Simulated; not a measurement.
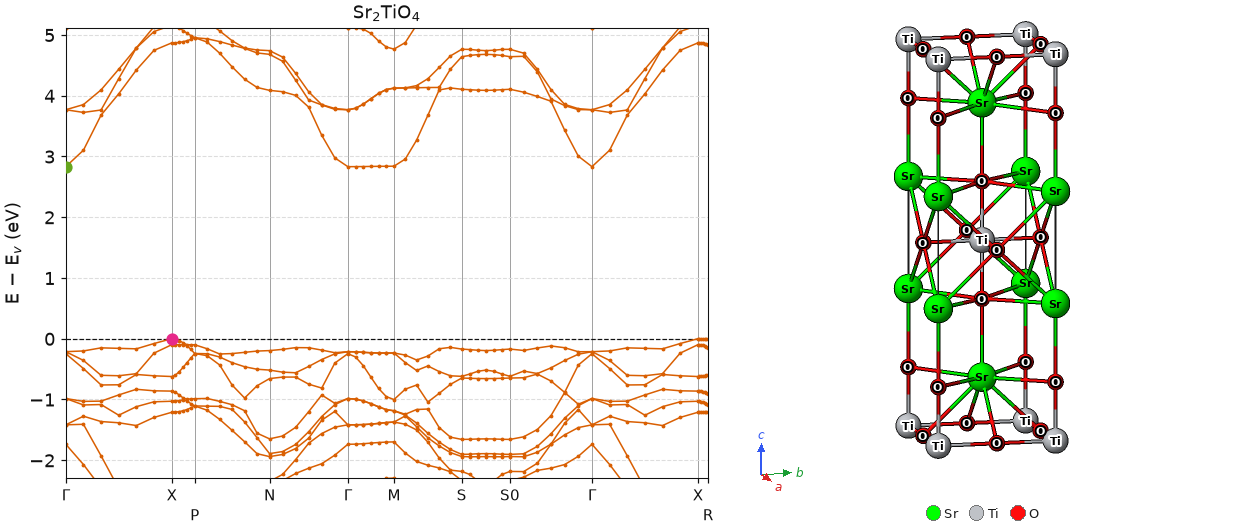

What does this figure show?

Band structure of Sr₂TiO₄, space group I4/mmm (No. 139), 7 atoms in the cell, a database entry, rescaled, beside the structure. Method: DFT with r2SCAN, PAW plane waves, Ueff = 1.38 eV on Ti d, no spin polarisation, 9×9×9 k mesh, 500 eV cutoff. Energies are counted from the top of the valence band. The path runs straight from each named point to the next. The path has few k points, so lines between them are rough.

A semiconductor. The gap along this path is 2.83 eV and indirect, from the valence-band top at X to the conduction-band bottom at Γ; the smallest direct gap is 3.04 eV, at Γ. The top valence level at X is a single band, not degenerate (spin aside). The next level lies only 0.10 eV lower. The top valence band spans 0.3 eV and the lowest conduction band 2.1 eV; the flat valence band points to heavy, poorly mobile holes. The direct gaps are 4.84 eV at R, 4.28 eV at S0 and 3.04 eV at Γ.

The atoms aren't at rest in this cell (largest force 1.6 eV/Å), so the relaxed material can differ.

Time and hardware: the run behind this (7 atoms in its input) took 2 min of wall time on one thread (processor not recorded). The program was a development build.
